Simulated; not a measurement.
Band-structure calculation of TaN

The run: band-structure calculation of TaN (P-62m, 6 atoms in the cell). Method and program: DFT, PBE, all-electron LAPW, scalar-relativistic, no spin polarisation.

The structure derives from an entry of the Crystallography Open Database. It belongs to a series of runs on one base structure; here: equal xx and yy strain of +3 %. Figures and captions count atoms from 1; the log counts them from 0 in places.

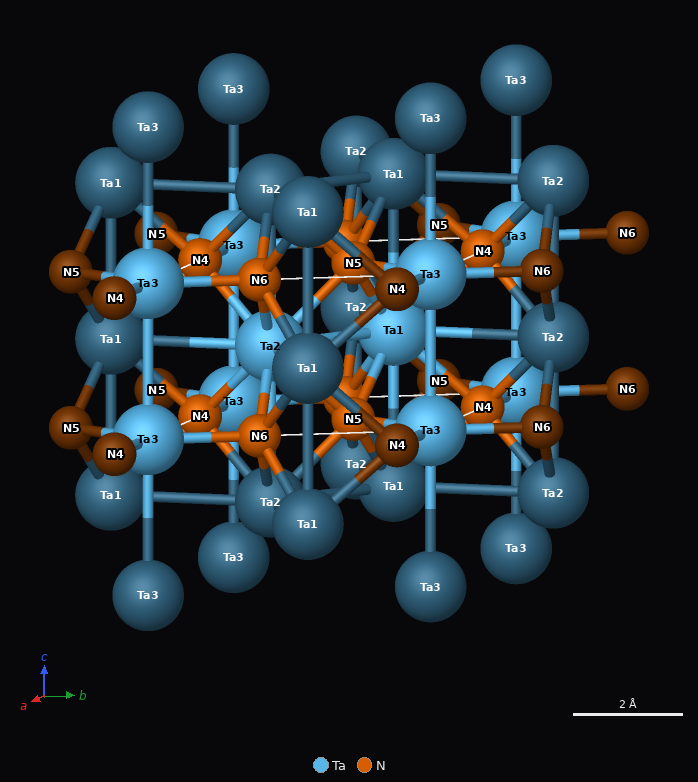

The structure as given in the input (ball-and-stick view of the cell of the calculation, seen slightly off an axis; neighbours outside the cell are drawn fainter; atoms are numbered from 1 in the order of the input). Near neighbours in the crystal (not all of them lie inside the picture): Ta has 6 N at 2.20 Å and 5 Ta at 2.91 to 3.09 Å; Ta has 3 N at 2.10 Å and 2 Ta at 2.91 Å; N has 5 Ta at 2.10 to 2.20 Å.

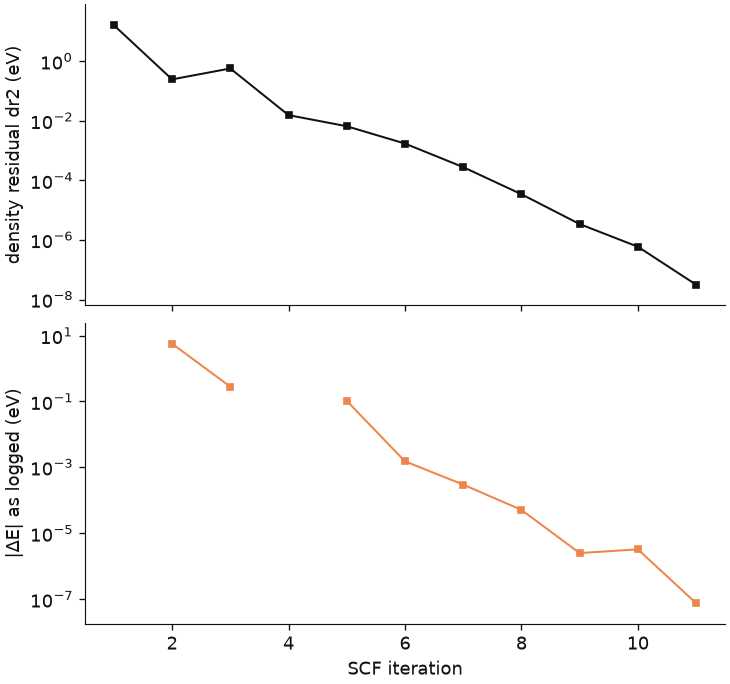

Convergence of the self-consistent field: density residual dr2 and size of the energy change against the SCF iteration. The residual comes down, with one marked jump up, by a factor of about 2.5, at step 3.

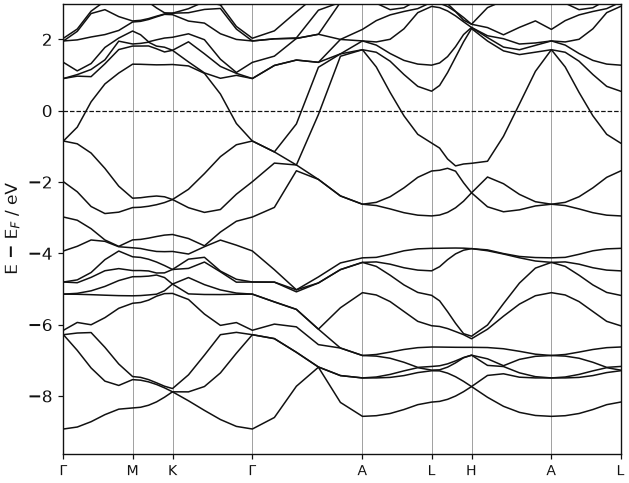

Band structure along Γ–M–K–Γ–A–L–H–A–L, with energies from the Fermi level. Bands cross the Fermi level: a metal at this level of theory.

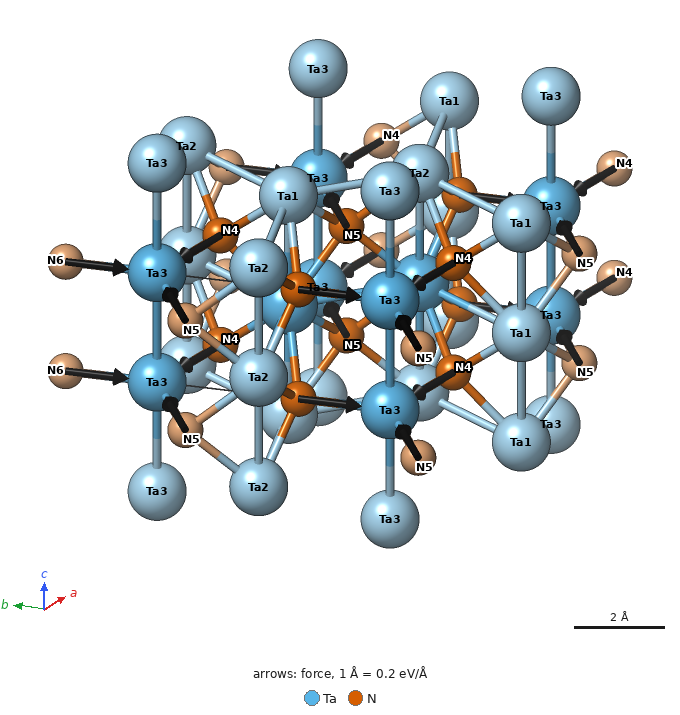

Forces on the atoms as black arrows (ball-and-stick view of the cell of the calculation, seen at an oblique angle; neighbours outside the cell are drawn fainter; atoms are numbered from 1 in the order of the input). The largest act on all 3 N atoms (0.29 eV/Å). The geometry is not a stationary point of this energy.

The input that produced these results follows, with the program's output.

The input:
```yaml
crystal:
  lattice:
    - [5.3518808929, 0.0, 0.0]
    - [-2.6759404464, 4.6348648113, 0.0]
    - [0.0, 0.0, 2.911]
  atoms:
    - { symbol: Ta, position: [0.3333333333, 0.6666666667, 0.5] }
    - { symbol: Ta, position: [0.6666666667, 0.3333333333, 0.5] }
    - { symbol: Ta, position: [0.0, 0.0, 0.0] }
    - { symbol: "N", position: [0.39285, 0.0, 0.0] }
    - { symbol: "N", position: [0.60715, 0.60715, 0.0] }
    - { symbol: "N", position: [0.0, 0.39285, 0.0] }
kpoints:
  mp_grid: { grid: [6, 6, 9] }
  band_path:
    path:
      - [0.0, 0.0, 0.0]
      - [0.5, 0.0, 0.0]
      - [0.3333333333, 0.3333333333, 0.0]
      - [0.0, 0.0, 0.0]
      - [0.0, 0.0, 0.5]
      - [0.5, 0.0, 0.5]
      - [0.3333333333, 0.3333333333, 0.5]
      - [0.0, 0.0, 0.5]
      - [0.5, 0.0, 0.5]
    npoints: 5
scf:
  occupations: { method: fermi_dirac, width: 0.01 }
hamiltonian:
  xc: pbe
  pseudopotentials: { kind: all_electron, lapw: { basis_error: 0.001 } }
output:
  forces: true
  stress: true
  eigenvalues: true
```

Run as:
```bash
dft run input.yaml --threads 2 --pin off --max-ram 6144MiB --backend cpu --events-out ev --progress --plain --runs-dir out
```

The program's output:
```
LAPW: plane waves up to 10.222 Å⁻¹, error target 1.0e-3 eV per atom; small_component_spin mean_spin; N in spheres of 0.883 Å, 7 of its electrons in bands, Dirac shells []; Ta in spheres of 1.219 Å, 45 of its electrons in bands, Dirac shells [] (how accurate: hamiltonian.pseudopotentials.lapw.basis_error, Limitations)
Engine: dft, x86_64-unknown-linux-gnu
Pseudopotentials: kind: all_electron
Pseudopotential: Ta, LAPW, valence charge 45, lapw/all_electron/scalar/gaussian/Ta, Koelling and Harmon's equation, gaussian nucleus
Pseudopotential: N, LAPW, valence charge 7, lapw/all_electron/scalar/gaussian/N, Koelling and Harmon's equation, gaussian nucleus
Functional definition: PBE
  parameter kappa = 0.804
  parameter beta = 0.06672455060314922
  exchange = pbe_x(kappa = kappa, mu = beta*pi^2/3)
  correlation = pbe_c(beta = beta)
Crystal: 6 atoms, lattice volume = 72.208 Å³
Basis set: ecut = 398.06787286175404 eV, 1287 PW (Γ), exchange–correlation at level 2
Bands: 94, of which v1, the nominal top of the filled ones, is band 78 counted from 1 (77 counted from 0)
Symmetry: 12 space group operations
Space group: P-62m (ITA 189), of the structure as read, at distance tolerance 4.2e-5 Å
k-points: 35 of 324 (time reversal used)
Non-local potential: Ta, projectors of the file, none
Non-local potential: N, projectors of the file, none
Initial density: superposition of atomic densities (chi_scale 0.1, normalization cell, long waves kept (reshape's long-wave potential 0.02 eV rms))
Initial wavefunctions: plane waves of lowest kinetic energy (no species holds an atomic orbital)
Functional: x = pbe(κ = 0.804, μ = 0.2195149727645171), c = pbe(β = 0.06672455060314922)
iter 1 solved again at ethr=1.05e-2 eV; its pass at ethr=1.00e-1 eV (dr2=1.64e1 eV) is discarded
SCF iter   1: F=—  HF=-1278190.530392 eV  |F-HF|=—  |Δ(HF+E_count)|=         —  Δρ=1.36e-1  dr2=1.64e1  ethr=1.05e-2  ⟨swp⟩=2.0  Hψ=20168  notcnv=0
preconditioner: auto → Resta (q_TF=auto, 3.102 Å⁻¹)  ε∞=4.2  [insulator: Δε(μ)=0.087 eV  Ē_g=23.046 eV  σ=0.010 eV  W_gap=0.59  n_scr=32 (ndim 8)  ℏωp=41.5 eV  f_vac=0.000  D(μ)=1.82/eV (n_scr^D=6)  ε∞_Penn≈4.2]
iter 2 solved again at ethr=1.59e-4 eV; its pass at ethr=1.05e-2 eV (dr2=2.48e-1 eV) is discarded
SCF iter   2: F=—  HF=-1278184.867102 eV  |F-HF|=—  |Δ(HF+E_count)|=    5.66e0  Δρ=2.78e-2  dr2=2.48e-1  ethr=1.59e-4  ⟨swp⟩=2.0  Hψ=16637  notcnv=0
SCF iter   3: F=—  HF=-1278184.586625 eV  |F-HF|=—  |Δ(HF+E_count)|=   2.80e-1  Δρ=2.58e-2  dr2=5.76e-1  ethr=1.59e-4  ⟨swp⟩=3.0  Hψ=11127  notcnv=0
SCF iter   4: F=—  HF=-1278184.630251 eV  |F-HF|=—  |Δ(HF+E_count)|=         —  Δρ=5.10e-3  dr2=1.56e-2  ethr=1.59e-4  ⟨swp⟩=2.7  Hψ=10359  notcnv=0
the basis was enlarged: its passes take 1.6 MiB over the memory plan, 2 of 2 planned eigensolver slots
SCF iter   5: F=—  HF=-1278184.525967 eV  |F-HF|=—  |Δ(HF+E_count)|=   1.04e-1  Δρ=3.25e-3  dr2=6.61e-3  ethr=1.00e-5  ⟨swp⟩=2.8  Hψ=10448  notcnv=0
SCF iter   6: F=—  HF=-1278184.524442 eV  |F-HF|=—  |Δ(HF+E_count)|=   1.52e-3  Δρ=1.09e-3  dr2=1.73e-3  ethr=4.24e-6  ⟨swp⟩=2.0  Hψ=10395  notcnv=0
SCF iter   7: F=—  HF=-1278184.524144 eV  |F-HF|=—  |Δ(HF+E_count)|=   2.98e-4  Δρ=5.36e-4  dr2=2.80e-4  ethr=1.11e-6  ⟨swp⟩=2.0  Hψ=9841  notcnv=0
SCF iter   8: F=—  HF=-1278184.524093 eV  |F-HF|=—  |Δ(HF+E_count)|=   5.09e-5  Δρ=2.02e-4  dr2=3.44e-5  ethr=1.79e-7  ⟨swp⟩=2.0  Hψ=9837  notcnv=0
SCF iter   9: F=—  HF=-1278184.524090 eV  |F-HF|=—  |Δ(HF+E_count)|=   2.49e-6  Δρ=6.90e-5  dr2=3.42e-6  ethr=2.21e-8  ⟨swp⟩=2.0  Hψ=9837  notcnv=0
SCF iter  10: F=—  HF=-1278184.524087 eV  |F-HF|=—  |Δ(HF+E_count)|=   3.23e-6  Δρ=2.94e-5  dr2=5.93e-7  ethr=2.19e-9  ⟨swp⟩=2.0  Hψ=9837  notcnv=0
SCF iter  11: F=-1278184.524087 eV  HF=-1278184.524087 eV  |F-HF|=5.36e-9  |Δ(HF+E_count)|=   7.50e-8  Δρ=6.31e-6  dr2=3.15e-8  ethr=3.80e-10  ⟨swp⟩=3.0  Hψ=9997  notcnv=0
SCF 1 converged in 11 iterations: F = -1278184.524087 eV  dr2 = 3.15e-8
NSCF: frozen V_eff on 41 k-points
SCF converged after 11 iterations
Free energy (F): -1278184.524087 eV
Harris-Foulkes:  -1278184.524087 eV  (|F-HF|=5.36e-9)
Internal energy: -1278184.523406 eV  (E = F + TS)
E sigma→0 (E₀):  -1278184.523747 eV
Entropy (-TS):   -0.000681 eV (-0.114 meV/atom)
Fermi energy:    23.053913 eV
--- Per-component energies (eV) ---
  E_band       = -17723.506309
  E_kinetic    = 1426252.753050
  E_xc         = -26432.177630
  E_electrostatic = -2678005.098826  (all electrons and nuclei)
  E_smearing   = -0.000681  (= −TS)
  E_closure    = 0.000000  (closes the sum)
  E_atoms      = -1278123.336214  (free atoms, spherical and without spin; not in F)
  Σ components = -1278184.524087   (vs F -1278184.524087, Δ=0.00e0)
  Basis errors (estimates in eV, not in F): energy 4.2e-4 per atom: plane waves 3.8e-4 (2.2e-4 summed), levels above the bands 0.0e0, relativity 8.1e-8, radial functions 4.4e-5, core shells 6.7e-11; eigenvalues (radial functions only) 2.9e-6; not estimated: angular momenta, meshes, grids; target (lapw.basis_error) 1.0e-3; muffin-tin radii N 0.883 Å, Ta 1.219 Å
--- Forces (eV/Å), atoms counted from 1 ---
  atom   1  Ta     0.00000000     0.00000000     0.00000000
  atom   2  Ta     0.00000000     0.00000000     0.00000000
  atom   3  Ta    -0.00000000     0.00000000     0.00000000
  atom   4  N     -0.29302572     0.00000000     0.00000000
  atom   5  N      0.14651286     0.25376772     0.00000000
  atom   6  N      0.14651286    -0.25376772     0.00000000
  max |Σ_I F_I| component: 1.39e-16 eV/Å
--- Stress (GPa, compression-positive) ---
      -15.409944       0.000000       0.000000
        0.000000     -15.409944       0.000000
        0.000000       0.000000      -4.630866
  P = ⅓ Tr σ = -11.8169 GPa (-118.169 kbar)
--- Band table (eV; the first three rows and the last of 35) ---
  k-point 0: bands = ["-513.1817", "-513.1817", "-512.5828", "-373.7077", "-373.7077", "-373.7077", "-373.7077", "-373.6933", "-373.6933", "-373.1138", "-373.1138", "-373.0806", "-354.7500", "-354.7500", "-354.7500", "-195.2647", "-195.2647", "-195.2647", "-195.2647", "-195.2639", "-195.2639", "-195.2639", "-195.2639", "-195.2375", "-195.2375", "-194.6733", "-194.6733", "-194.6564", "-194.6564", "-194.6242", "-46.3520", "-46.3221", "-45.7144", "-13.0726", "-13.0726", "-12.7904", "-12.7904", "-12.5865", "-12.5106", "-12.3445", "-12.3445", "-11.7259", "1.8306", "1.8322", "1.8322", "1.8441", "1.8444", "1.8444", "1.8479", "1.8479", "1.8523", "1.8523", "1.8681", "1.8710", "1.8874", "1.9007", "2.4076", "2.4309", "2.4592", "2.4592", "2.4724", "2.4724", "2.5274", "5.2754", "7.6296", "7.6296", "14.1284", "16.7724", "16.7724", "16.8965", "17.9097", "17.9097", "18.2492", "18.2492", "19.1201", "20.0710", "21.0612", "22.2025", "22.2025", "23.9543", "23.9543", "24.4071", "25.0074", "25.0074", "25.0833", "26.1520", "26.1520", "27.9511", "27.9511", "29.5252", "29.5252", "31.4031", "32.2619", "32.2619"]
  k-point 1: bands = ["-513.1817", "-513.1817", "-512.5828", "-373.7077", "-373.7077", "-373.7077", "-373.7077", "-373.6933", "-373.6933", "-373.1138", "-373.1138", "-373.0806", "-354.7500", "-354.7500", "-354.7500", "-195.2647", "-195.2647", "-195.2647", "-195.2647", "-195.2639", "-195.2639", "-195.2639", "-195.2639", "-195.2375", "-195.2375", "-194.6733", "-194.6733", "-194.6564", "-194.6564", "-194.6242", "-46.3469", "-46.3171", "-45.7099", "-13.0572", "-13.0572", "-12.7757", "-12.7757", "-12.6860", "-12.6013", "-12.3404", "-12.3404", "-11.8055", "1.8322", "1.8329", "1.8329", "1.8444", "1.8444", "1.8444", "1.8508", "1.8508", "1.8525", "1.8525", "1.8682", "1.8711", "1.8815", "1.8949", "2.4084", "2.4311", "2.4584", "2.4584", "2.4753", "2.4753", "2.5216", "5.4877", "7.5904", "7.5904", "14.5241", "16.6320", "16.6320", "17.1016", "17.6675", "17.6675", "18.2269", "18.2269", "18.4911", "20.4187", "21.6827", "21.8508", "21.8508", "24.3727", "24.3727", "24.6226", "25.0581", "25.0581", "25.3368", "26.1525", "26.1525", "27.8131", "27.8131", "29.1491", "29.1491", "31.6791", "33.0215", "33.0215"]
  k-point 2: bands = ["-513.1817", "-513.1817", "-512.5828", "-373.7077", "-373.7077", "-373.7077", "-373.7077", "-373.6933", "-373.6933", "-373.1138", "-373.1138", "-373.0806", "-354.7500", "-354.7500", "-354.7500", "-195.2647", "-195.2647", "-195.2647", "-195.2647", "-195.2639", "-195.2639", "-195.2639", "-195.2639", "-195.2375", "-195.2375", "-194.6733", "-194.6733", "-194.6564", "-194.6564", "-194.6242", "-46.3341", "-46.3046", "-45.6985", "-13.0179", "-13.0179", "-12.9310", "-12.8257", "-12.7374", "-12.7374", "-12.3305", "-12.3305", "-12.0031", "1.8288", "1.8288", "1.8359", "1.8454", "1.8461", "1.8461", "1.8535", "1.8535", "1.8624", "1.8624", "1.8670", "1.8687", "1.8714", "1.8811", "2.4101", "2.4315", "2.4562", "2.4562", "2.4827", "2.4827", "2.5076", "6.0523", "7.4838", "7.4838", "15.5742", "16.1788", "16.1788", "16.7735", "17.3864", "17.3864", "18.0312", "18.0323", "18.0323", "21.4515", "21.4515", "21.6827", "22.9907", "24.4320", "24.4320", "25.1279", "25.1279", "25.2472", "25.9698", "26.5170", "26.5170", "27.6623", "27.6623", "28.5869", "28.5869", "32.0750", "33.0775", "33.4741"]
  k-point 34: bands = ["-513.1817", "-513.1817", "-512.5828", "-373.7077", "-373.7077", "-373.7077", "-373.7077", "-373.6933", "-373.6933", "-373.1138", "-373.1138", "-373.0806", "-354.7500", "-354.7500", "-354.7500", "-195.2647", "-195.2647", "-195.2647", "-195.2647", "-195.2639", "-195.2639", "-195.2639", "-195.2639", "-195.2375", "-195.2375", "-194.6733", "-194.6733", "-194.6564", "-194.6564", "-194.6242", "-46.2955", "-46.2955", "-45.6769", "-13.3063", "-13.3063", "-12.9867", "-12.8039", "-12.8039", "-12.6276", "-12.3463", "-12.3075", "-12.3075", "1.8105", "1.8248", "1.8248", "1.8453", "1.8536", "1.8536", "1.8554", "1.8554", "1.8581", "1.8581", "1.8731", "1.8793", "1.8793", "1.8827", "2.4110", "2.4321", "2.4520", "2.4520", "2.4843", "2.4965", "2.4965", "6.9945", "7.4865", "7.4865", "15.3241", "15.3241", "16.1946", "16.2607", "16.2607", "16.7867", "16.8900", "19.0868", "19.0868", "20.8561", "20.8561", "21.5677", "25.1768", "25.1768", "25.3054", "25.6605", "25.6605", "26.4257", "26.9051", "26.9051", "28.2161", "28.6313", "28.6313", "28.8968", "29.9752", "31.4954", "31.4954", "32.7818"]
```

Results in brief:

- outcome: converged
- space group (tolerance 0.01 Å): P-62m (189)
- electrons in bands (core shells apart): 156
- free energy: −1278184.5241 eV
- Fermi energy: 23.054 eV
- pressure: −11.82 GPa
- electronic character: metal
- largest force (length of the vector): 0.293 eV/Å
- hardware: 2 threads of Intel Xeon (Sapphire Rapids), 64 GiB of memory available, shared host
- wall time: 1.8 min (CPU time 3.5 min)
- peak memory: 0.88 GiB

Spin–orbit coupling is left out, which matters for Ta.
